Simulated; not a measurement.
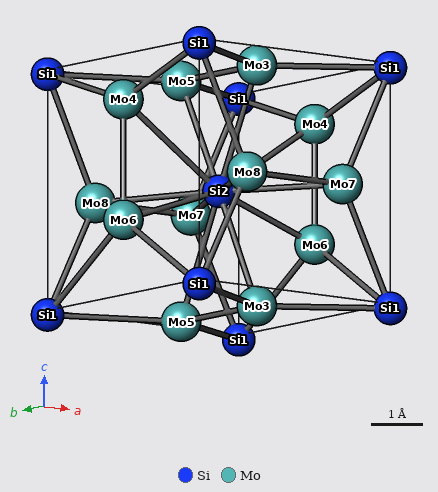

Fig. 1: The structure (ball-and-stick view of the cell of the calculation, set on other vectors, seen at an oblique angle; atoms are numbered from 1 in the order of the input). An atom can appear more than once, as a periodic image.

## Mending a single-point calculation on Mo$_{3}$Si

System: Mo$_{3}$Si (P4₂mc, 8 atoms in the cell).
Method of run 1: DFT, PBEsol, plane waves, PAW.

The structure derives from an entry of the Crystallography Open Database. Text and figures count atoms from 1; the logs count them from 0 in places.

**Input file, run 1**
```yaml
crystal:
  lattice:
    - [4.8615851677, 0.0, 0.0]
    - [0.0, 4.8615851677, 0.0]
    - [0.0, 0.0, 4.8615851677]
  atoms:
    - { symbol: Si, position: [0.0, -0.0188730468, 0.0] }
    - { symbol: Si, position: [0.5, 0.4811269532, 0.5] }
    - { symbol: Mo, position: [0.25, -0.0280920208, 0.5] }
    - { symbol: Mo, position: [0.5, 0.8117082679, 0.0] }
    - { symbol: Mo, position: [0.75, -0.0280920208, 0.5] }
    - { symbol: Mo, position: [0.5, 0.3117082679, 0.0] }
    - { symbol: Mo, position: [0.0, 0.4719079792, 0.75] }
    - { symbol: Mo, position: [0.0, 0.4719079792, 0.25] }
basis:
  ecutwfc: 420
kpoints:
  mp_grids: { grid: [8, 8, 8] }
hamiltonian:
  xc: pbesol
scf:
  occupations: { method: gaussian, width: 0.15 }
  max_iter: 60
output:
  forces: true
  eigenvalues: true
  stress: true
```

Command:
```bash
dft run input.yaml --threads 2 --pin off --max-ram 5120MiB --backend cpu --events-out ev --progress --plain --runs-dir out
```

Hardware: 2 threads of AMD EPYC (Zen 3), 189 GiB of memory available, shared host.

**Output (run 1)**
```
Error: YAML parse error: error: line 18 column 3: unknown field `mp_grids`, expected one of mp_grid, list, band_path, initial_grid, further_shifts
  --> <input>:18:3
   |
16 |   ecutwfc: 420
17 | kpoints:
18 |   mp_grids: { grid: [8, 8, 8] }
   |   ^ unknown field `mp_grids`, expected one of mp_grid, list, band_path, initial_grid, further_shifts
19 | hamiltonian:
20 |   xc: pbesol
   |
```

Diagnose this run and give a change of the input that cures it.

The input was spoiled on purpose: a misspelt key (`kpoints.mp_grid`). The program refused the input: “YAML parse error: error: line 18 column 3: unknown field `mp_grids`, expected one of mp_grid, list, band_path, initial_grid, further_shifts --> <input>:18:3 | 16 | ecutwfc: 420 17 | kpoints: 18 | mp_grids: { grid: [8, 8, 8] } | ^ unknown field `mp_grids`, expected one of mp_grid, list, band_path, initial_grid, …”

A run of the same system that converges differs from this input as follows (lines with − go, lines with + come):
```diff
-  mp_grids: { grid: [8, 8, 8] }
+  mp_grid: { grid: [8, 8, 8] }
-  max_iter: 60
```

**Output, shortened to warnings, some set-up lines, iterations and results (run 2)**
```
Basis set: ecut = 420 eV, 2205 PW (Γ), exchange–correlation on 72×72×72 points (8 copies of the dense FFT grid, shifted against one another)
Symmetry: 8 space group operations
k-points: 75 of 512 (time reversal used)
Initial density: superposition of atomic densities (neutral atoms: chi_scale 0, normalization atom), corrected by the library's trained network
[...]
SCF iter   1: F=—  HF=-30629.738746 eV  |F-HF|=—  |Δ(HF+E_count)|=         —  Δρ=6.20e-3  dr2=2.70e-2  ethr=1.77e-3  ⟨swp⟩=5.4  Hψ=14522  notcnv=0
SCF iter   2: F=—  HF=-30629.734806 eV  |F-HF|=—  |Δ(HF+E_count)|=   3.94e-3  Δρ=3.32e-3  dr2=7.53e-3  ethr=2.94e-5  ⟨swp⟩=2.6  Hψ=7370  notcnv=0
SCF iter   3: F=—  HF=-30629.733311 eV  |F-HF|=—  |Δ(HF+E_count)|=   1.49e-3  Δρ=4.35e-4  dr2=1.90e-4  ethr=8.18e-6  ⟨swp⟩=2.8  Hψ=6920  notcnv=0
SCF iter   4: F=—  HF=-30629.733277 eV  |F-HF|=—  |Δ(HF+E_count)|=   3.43e-5  Δρ=5.14e-5  dr2=2.45e-6  ethr=2.07e-7  ⟨swp⟩=2.0  Hψ=5629  notcnv=0
SCF iter   5: F=—  HF=-30629.733234 eV  |F-HF|=—  |Δ(HF+E_count)|=   4.29e-5  Δρ=1.10e-5  dr2=8.50e-8  ethr=2.66e-9  ⟨swp⟩=2.0  Hψ=5954  notcnv=0
SCF iter   6: F=-30629.733234 eV  HF=-30629.733234 eV  |F-HF|=9.93e-10  |Δ(HF+E_count)|=   9.17e-9  Δρ=1.69e-6  dr2=2.40e-9  ethr=9.24e-11  ⟨swp⟩=6.5  Hψ=15382  notcnv=0
SCF 1 converged in 6 iterations: F = -30629.733234 eV  dr2 = 2.40e-9
SCF converged after 6 iterations
Free energy (F): -30629.733234 eV
Harris-Foulkes:  -30629.733234 eV  (|F-HF|=9.93e-10)
Internal energy: -30629.683158 eV  (E = F + TS)
E sigma→0 (E₀):  -30629.708196 eV
Entropy (-TS):   -0.050076 eV (-6.260 meV/atom)
Fermi energy:    19.899708 eV
--- Per-component energies (eV) ---
  E_band       = -317.743580
  E_kinetic    = 2753.389168
  E_local      = -5481.915739  (includes V_loc(G=0)·N_el)
  E_nonlocal   = 922.890037
  E_hartree    = 1922.368247
  E_xc         = -1212.961108
  E_vxc        = -1476.770226  (∫ρ·V_xc dr)
  E_paw        = -19863.918780  (= ΣΔE_a)
  E_vpaw       = -880.073848  (= ΣTr[D̂ρ^β])
  E_aug_tail   = 0.000236  (compensation charges beyond the density's cutoff)
  E_ewald      = -9670.854136
  E_core_change = 1.318917  (= ΣΔE_core)
  E_smearing   = -0.050076  (= −TS)
  E_closure    = -0.000000  (closes the sum)
  Σ components = -30629.733234   (vs F -30629.733234, Δ=0.00e0)
--- Forces (eV/Å), atoms counted from 1 ---
  atom   1  Si     0.00000000     0.22139015     0.00000000
  atom   2  Si    -0.00000000     0.22139015     0.00000000
  atom   3  Mo    -0.07120798     1.15013511     0.00000000
  atom   4  Mo    -0.00000000    -2.52166709     0.00000000
  atom   5  Mo     0.07120798     1.15013511     0.00000000
  atom   6  Mo     0.00000000    -2.52166709     0.00000000
  atom   7  Mo     0.00000000     1.15013511    -0.07120798
  atom   8  Mo     0.00000000     1.15013511     0.07120798
  max |Σ_I F_I| component: 1.34e-5 eV/Å
--- Stress (GPa, compression-positive) ---
        4.094463       0.000000       0.000000
        0.000000       1.813781       0.000000
        0.000000       0.000000       4.094463
  P = ⅓ Tr σ = 3.3342 GPa (33.342 kbar)
```

**The two runs side by side**

| quantity | run 1 | run 2 |
| --- | --- | --- |
| outcome | refused | converged |
| free energy per atom (eV) | – | −3828.7167 |
| gap on the mesh (eV) | – | 0.00 |
| pressure (GPa) | – | 3.33 |
| volume per atom (Å³) | – | 14.36 |
| largest force (eV/Å) | – | 2.522 |
| SCF iterations | – | 6 |
| irreducible k-points | – | 75 |
| plane waves at Γ | – | 2205 |
